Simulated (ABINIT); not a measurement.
# Ag: positron calculation (part 2 of 2)

The same run, continued: Ag (Fm-3m, 1 atom in the cell); Kohn-Sham DFT of a periodic cell, PBE, JTH PAW PBE v2.0, no spin polarisation (ABINIT 10.8.3); cutoff 353.75 eV, 8×8×8 k-mesh, cold smearing of 0.136 eV. The structure derives from an entry of the Crystallography Open Database.

Geometry of the input (Å; fractional positions):
```
0.0000  2.0427  2.0427
2.0427  0.0000  2.0427
2.0427  2.0427  0.0000
Ag 0.0000  0.0000  0.0000
```

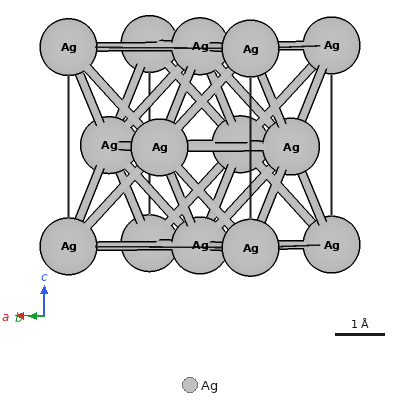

Fig. 1: The input geometry (ball-and-stick view of the cell 4 times as large as that of the calculation, set on its symmetry axes, seen at an oblique angle).

**What the program printed, continued**
```
 cartesian forces (eV/Angstrom) at end:
    1     -0.00000000000000    -0.00000000000000    -0.00000000000000
 frms,max,avg= 0.0000000E+00 0.0000000E+00   0.000E+00  0.000E+00  0.000E+00 e/A
 length scales=  1.889726125908  1.889726125908  1.889726125908 bohr
              =  1.000000000000  1.000000000000  1.000000000000 angstroms
 Fermi (or HOMO) energy (hartree) =   0.13436   Average Vxc (hartree)=  -0.45260
 Eigenvalues (hartree) for nkpt=  29  k points:
 kpt#   1, nband= 10, wtk=  0.00195, kpt=  0.0000  0.0000  0.0000 (reduced coord)
  -0.14413   -0.03471   -0.03471   -0.03471    0.00339    0.00339    0.75544    0.88082
   0.88082    0.88082
      occupation numbers for kpt#   1
   2.00000    2.00000    2.00000    2.00000    2.00000    2.00000    0.00000    0.00000
   0.00000    0.00000
 prteigrs : prtvol=0 or 1, do not print more k-points.

--- !EnergyTerms
iteration_state     : {dtset: 1, }
comment             : Components of total free energy in Hartree
kinetic             :  1.00991820955957E+01
hartree             :  6.06039107478065E+00
xc                  : -1.22698791825509E+01
Ewald energy        : -3.59283744090234E+01
psp_core            :  3.86651173650897E+00
local_psp           : -1.54796329949414E+01
PAW spherical_terms :  5.43309182362295E+00
internal            : -3.82187098560074E+01
'-kT*entropy'       : -1.09416268869953E-05
total_energy        : -3.82187207976342E+01
total_energy_eV     : -1.03998437345173E+03
...

--- !EnergyTermsDC
iteration_state     : {dtset: 1, }
comment             : '"Double-counting" decomposition of free energy'
band_energy         : -1.90637010039827E-01
Ewald energy        : -3.59283744090234E+01
psp_core            :  3.86651173650897E+00
xc_dc               : -1.44386145559495E+01
PAW spherical_terms :  8.47240354142064E+00
internal            : -3.82187106970831E+01
'-kT*entropy'       : -1.09416268869953E-05
total_energy_dc     : -3.82187216387100E+01
total_energy_dc_eV  : -1.03998439633857E+03
...

--- !EnergyTermsWithPAWCore
iteration_state     : {dtset: 1, }
comment             : 'Components of total free energy, including PAW core contributions'
Total energy        : -5.31613207385789E+03
Total energy DC     : -5.31613207469897E+03
Total energy (eV)   : -1.44659323196395E+05
Total energy DC (eV): -1.44659323219282E+05
...

 Cartesian components of stress tensor (hartree/bohr^3)
  sigma(1 1)= -1.85683223E-04  sigma(3 2)=  0.00000000E+00
  sigma(2 2)= -1.85683223E-04  sigma(3 1)=  0.00000000E+00
  sigma(3 3)= -1.85683223E-04  sigma(2 1)=  0.00000000E+00

-Cartesian components of stress tensor (GPa)         [Pressure=  5.4630E+00 GPa]
- sigma(1 1)= -5.46298903E+00  sigma(3 2)=  0.00000000E+00
- sigma(2 2)= -5.46298903E+00  sigma(3 1)=  0.00000000E+00
- sigma(3 3)= -5.46298903E+00  sigma(2 1)=  0.00000000E+00

================================================================================
== DATASET  2 ==================================================================

--- !DatasetInfo
iteration_state: {dtset: 2, }
dimensions: {natom: 1, nkpt: 1, mband: 1, nsppol: 1, nspinor: 1, nspden: 1, mpw: 130, }
cutoff_energies: {ecut:  13.0, pawecutdg:  26.0, }
electrons: {nelect:   1.00000000E+00, charge:   0.00000000E+00, occopt:   2.00000000E+00, tsmear:   1.00000000E-02, }
meta: {optdriver: 0, ionmov: 0, optcell: 0, iscf: 17, paral_kgb: 0, }
...

 mkfilename : getden/=0, take file _DEN from output of DATASET   1.

 Exchange-correlation functional for the present dataset will be:
  GGA: Perdew-Burke-Ernzerhof functional - ixc=11
  J.P.Perdew, K.Burke, M.Ernzerhof, PRL 77, 3865 (1996)

 Real(R)+Recip(G) space primitive vectors, cartesian coordinates (Bohr,Bohr^-1):
 R(1)=  0.0000000  3.8602380  3.8602380  G(1)= -0.1295257  0.1295257  0.1295257
 R(2)=  3.8602380  0.0000000  3.8602380  G(2)=  0.1295257 -0.1295257  0.1295257
 R(3)=  3.8602380  3.8602380  0.0000000  G(3)=  0.1295257  0.1295257 -0.1295257
 Unit cell volume ucvol=  1.1504619E+02 bohr^3
 Angles (23,13,12)=  6.00000000E+01  6.00000000E+01  6.00000000E+01 degrees

 Coarse grid specifications (used for wave-functions):

 getcut: wavevector=  0.0000  0.0000  0.0000  ngfft=  18  18  18
         ecut(hartree)=     13.000   => boxcut(ratio)=   2.03771

 Fine grid specifications (used for densities):

 getcut: wavevector=  0.0000  0.0000  0.0000  ngfft=  27  27  27
         ecut(hartree)=     26.000   => boxcut(ratio)=   2.07794

--- Pseudopotential description ------------------------------------------------
- pspini: atom type   1  psp file is ./Ag.GGA_PBE-JTH.xml
 Pseudopotential format is: paw10
 basis_size (lnmax)=  6 (lmn_size= 18), orbitals=   0   0   1   1   2   2
 Spheres core radius: rc_sph= 2.51516130
 Shapefunction is BESSEL type: shapef(r,l)=aa(1,l)*jl(q(1,l)*r)+aa(2,l)*jl(q(2,l)*r)
 Radius for shape functions =  2.20290272
 Compensation charge density is not taken into account in XC energy/potential

--------------------------------------------------------------------------------

================================================================================

--- !BeginCycle
iteration_state: {dtset: 2, }
solver: {iscf: 17, nstep: 80, nline: 4, wfoptalg: 10, }
tolerances: {toldfe: 1.00E-09, }
...

     iter   Etot(hartree)      deltaE(h)  residm     nres2
 ETOT  1  -38.093336150622    -3.809E+01 1.347E+00 6.943E-01
 ETOT  2  -38.336795741115    -2.435E-01 8.739E-04 3.434E-01
 ETOT  3  -38.336799018322    -3.277E-06 2.817E-07 6.279E-02
 ETOT  4  -38.336799024526    -6.204E-09 8.383E-11 2.247E-04
 ETOT  5  -38.336799020590     3.936E-09 3.572E-12 1.372E-06
 ETOT  6  -38.336799020591    -3.126E-13 2.353E-14 5.734E-08
 ETOT  7  -38.336799020591    -2.629E-13 1.172E-15 3.714E-09

 At SCF step    7, etot is converged :
  for the second time, diff in etot=  2.629E-13 < toldfe=  1.000E-09

--- !ResultsGS
iteration_state: {dtset: 2, }
comment   : Summary of ground state results
lattice_vectors:
- [  0.0000000,   3.8602380,   3.8602380, ]
- [  3.8602380,   0.0000000,   3.8602380, ]
- [  3.8602380,   3.8602380,   0.0000000, ]
lattice_lengths: [   5.45920,    5.45920,    5.45920, ]
lattice_angles: [ 60.000,  60.000,  60.000, ] # degrees, (23, 13, 12)
lattice_volume:   1.1504619E+02
convergence: {deltae: -2.629E-13, res2:  3.714E-09, residm:  1.172E-15, diffor:  0.000E+00, }
etotal    :  -3.83367990E+01
entropy   :   0.00000000E+00
fermie    :  -1.18077382E-01
cartesian_stress_tensor: null
pressure_GPa: null
xred      :
- [  0.0000E+00,   0.0000E+00,   0.0000E+00, Ag]
cartesian_forces: null
force_length_stats: {min: null, max: null, mean: null, }
...

 Integrated electronic density in atomic spheres:
 ------------------------------------------------
 Atom  Sphere_radius  Integrated_density
    1        2.51516          0.27576889

--------------------------------------------------------------------------------
 Results for electron-positron annihilation:

2 computations of positron lifetime have been performed (with different enhancement factors).

########## Lifetime computation 1

 # Zero-positron density limit of Arponen and Pajanne provided by Boronski & Nieminen
   Ref.: Boronski and R.M. Nieminen, Phys. Rev. B 34, 3820 (1986)
 # Enhancement factor of Boronski & Nieminen
   Ref.: Boronski and R.M. Nieminen, Phys. Rev. B 34, 3820 (1986)

 Positron lifetime                         (ps)   =  1.46576549E+02
 Positron lifetime with IPM for core elec. (ps)   =  1.53068641E+02
 Annihilation rate                         (ns-1) =  6.82237375E+00
 Annihilation rate with IPM for core elec. (ns-1) =  6.53301678E+00

 Annihilation rate core/valence decomposition:
   Core    contribution to ann.rate          (ns-1) =  1.74102744E+00
   Valence contribution to ann.rate          (ns-1) =  5.08134631E+00
   Core    contribution to ann.rate with IPM (ns-1) =  1.37871584E+00
   Valence contribution to ann.rate with IPM (ns-1) =  5.15430094E+00

 Annihilation rate PAW decomposition:
   Plane-wave contribution to ann.rate          (ns-1) =  6.07709467E+00
   Plane-wave valence contribution to ann.rate  (ns-1) =  4.97835175E+00
   On-site core contribution to ann.rate        (ns-1) =  6.42284522E-01
   On-site valence contribution to ann.rate     (ns-1) =  1.02994560E-01
   Plane-wave contribution to ann.rate with IPM (ns-1) =  5.66268527E+00
   Plane-wave core contrb. to ann.rate with IPM (ns-1) =  6.13317547E-01

########## Lifetime computation 2

 # Zero-positron density limit of Arponen and Pajanne provided by Boronski & Nieminen
   Ref.: Boronski and R.M. Nieminen, Phys. Rev. B 34, 3820 (1986)
 # Enhancement factor of Boronski & Nieminen IN THE RPA LIMIT
   Ref.: Boronski and R.M. Nieminen, Phys. Rev. B 34, 3820 (1986)

 Positron lifetime                         (ps)   =  1.29961848E+02
 Positron lifetime with IPM for core elec. (ps)   =  1.34996211E+02
 Annihilation rate                         (ns-1) =  7.69456589E+00
 Annihilation rate with IPM for core elec. (ns-1) =  7.40761532E+00

 Annihilation rate core/valence decomposition:
   Core    contribution to ann.rate          (ns-1) =  1.75282261E+00
   Valence contribution to ann.rate          (ns-1) =  5.94174328E+00
   Core    contribution to ann.rate with IPM (ns-1) =  1.37871584E+00
   Valence contribution to ann.rate with IPM (ns-1) =  6.02889948E+00

 Annihilation rate PAW decomposition:
   Plane-wave contribution to ann.rate          (ns-1) =  6.95225357E+00
   Plane-wave valence contribution to ann.rate  (ns-1) =  5.84120825E+00
   On-site core contribution to ann.rate        (ns-1) =  6.41777292E-01
   On-site valence contribution to ann.rate     (ns-1) =  1.00535031E-01
   Plane-wave contribution to ann.rate with IPM (ns-1) =  6.54057955E+00
   Plane-wave core contrb. to ann.rate with IPM (ns-1) =  6.13317547E-01

      (*) IPM=Independent particle Model

================================================================================

 ----iterations are completed or convergence reached----

 Mean square residual over all n,k,spin=   11.722E-16; max=  11.722E-16
 reduced coordinates (array xred) for    1 atoms
       0.000000000000      0.000000000000      0.000000000000
 rms dE/dt=  0.0000E+00; max dE/dt=  0.0000E+00; dE/dt below (all hartree)
    1       0.000000000000      0.000000000000      0.000000000000

 cartesian coordinates (angstrom) at end:
    1      0.00000000000000     0.00000000000000     0.00000000000000
 length scales=  1.889726125908  1.889726125908  1.889726125908 bohr
              =  1.000000000000  1.000000000000  1.000000000000 angstroms
 Fermi (or HOMO) energy (hartree) =  -0.11808   Average Vxc (hartree)=  -0.35833
 Eigenvalues (hartree) for nkpt=   1  k points:
 kpt#   1, nband=  1, wtk=  1.00000, kpt=  0.0000  0.0000  0.0000 (reduced coord)
  -0.11808

--- !EnergyTerms
iteration_state     : {dtset: 2, }
comment             : Components of total free energy in Hartree
kinetic             :  2.82721149058133E-01
local_psp           : -6.36850461587939E-01
PAW spherical_terms :  9.41639625237236E-02
positronic          : -2.59965350006087E-01
electronic          : -3.82187216387099E+01
electron_positron_interaction:  1.41912096606550E-01
total_energy        : -3.83367748921095E+01
total_energy_eV     : -1.04319678901442E+03
...

--- !EnergyTermsDC
iteration_state     : {dtset: 2, }
comment             : '"Double-counting" decomposition of free energy'
band_energy         : -1.18077381880992E-01
PAW spherical_terms :  0.00000000000000E+00
electron_positron_dc: -1.41912096606564E-01
positronic          : -2.59989478487558E-01
electronic          : -3.82187216387099E+01
electron_positron_interaction:  1.41912096606550E-01
total_energy_dc     : -3.83367990205910E+01
total_energy_dc_eV  : -1.04319744558385E+03
...

== END DATASET(S) ==============================================================
================================================================================

 -outvars: echo values of variables after computation  --------
            acell      1.8897261259E+00  1.8897261259E+00  1.8897261259E+00 Bohr
           etotal1    -3.8218721639E+01
           etotal2    -3.8336799021E+01
            fcart1    -0.0000000000E+00 -0.0000000000E+00 -0.0000000000E+00
            fcart2     9.9999999999E+99  9.9999999999E+99  9.9999999999E+99
            rprim      0.0000000000E+00  2.0427500000E+00  2.0427500000E+00
                       2.0427500000E+00  0.0000000000E+00  2.0427500000E+00
                       2.0427500000E+00  2.0427500000E+00  0.0000000000E+00
           strten1    -1.8568322290E-04 -1.8568322290E-04 -1.8568322290E-04
                       0.0000000000E+00  0.0000000000E+00  0.0000000000E+00
           strten2     9.9999999999E+99  9.9999999999E+99  9.9999999999E+99
                       9.9999999999E+99  9.9999999999E+99  9.9999999999E+99
 Calculation completed.
```

**Results in brief**

```csv
quantity,value
outcome,converged
space group (tolerance 0.01 Å),Fm-3m (225)
electrons treated,11
free energy,−1039.9844 eV
positron lifetime (one of the program's estimates),130.0 ps
Fermi energy,3.656 eV
gap on the k-point mesh,none (metallic)
pressure,5.46 GPa
largest force (length of the vector),under 0.001 eV/Å
```

**Notes**

Points of doubt noted for this run: PAW basis incomplete for positron. The cell is under a pressure of 5.5 GPa at this level, so it is not at its volume of zero pressure.

Hardware: one thread of Arm Neoverse V1. The host was shared with other jobs.
